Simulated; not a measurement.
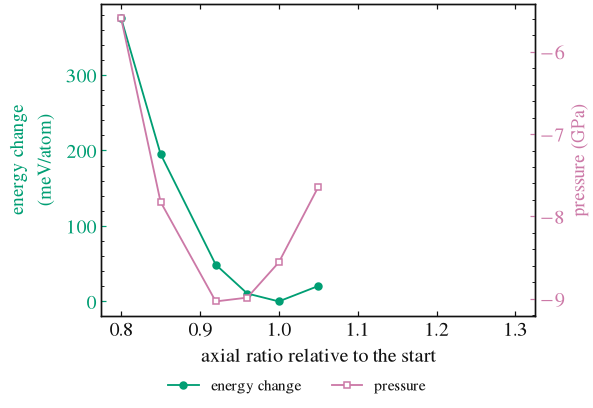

The picture above shows the energy change and pressure against relative axial ratio for ZrZnN₂, space group P3m1 (No. 156).

Starting cell:
```xyz
4
Lattice="3.2813 0.0000 0.0000 -1.6406 2.8417 0.0000 0.0000 0.0000 5.2823" Properties=species:S:1:pos:R:3 pbc="T T T"
Zr    3.2813    0.0000    0.0113
Zn    1.6406    0.9472    2.3772
N     0.0000    1.8944    1.3760
N     1.6406    0.9472    4.3173
```

Method: deformation of a crystal at fixed volume, lengths along the axis scaled against those across it, fractional coordinates fixed, by plane-wave density functional theory with PAW datasets, free energies less that of the undisturbed cell, pressure positive in compression; scalar-relativistic. Level: LDA, no spin polarisation.

```tsv
setting	value
wave cutoff	420 eV
k mesh	12×12×6
occupations	Gaussian
smearing width	0.05 eV
k shift	(0, 0, 0) (mesh steps)
start	as given
path	axial
axis direction	(0, 0, 1) (Cartesian unit vector)
```

The points at relative axial ratio 1.10, 1.20 and 1.30 are left out of the plot. What values does the calculation give there?

| axial ratio relative to the start | energy change (meV/atom) | pressure (GPa) |
| --- | --- | --- |
| 1.10 | 72 | −6.450 |
| 1.20 | 252 | −3.697 |
| 1.30 | 506 | −0.895 |

Note: gap closes along the scan on a mesh chosen for the insulator; reference crystal is not relaxed; the atomic fractions, and in a volume scan the shape, are frozen while scaling, which makes layered, chain and framework solids too stiff.

Cost: 9 of the runs behind this (LDA single point; inputs of 4 atoms) took 3.1 to 3.8 s of wall time each (median 3.2 s), on one thread (processor not recorded). The program was a development build.
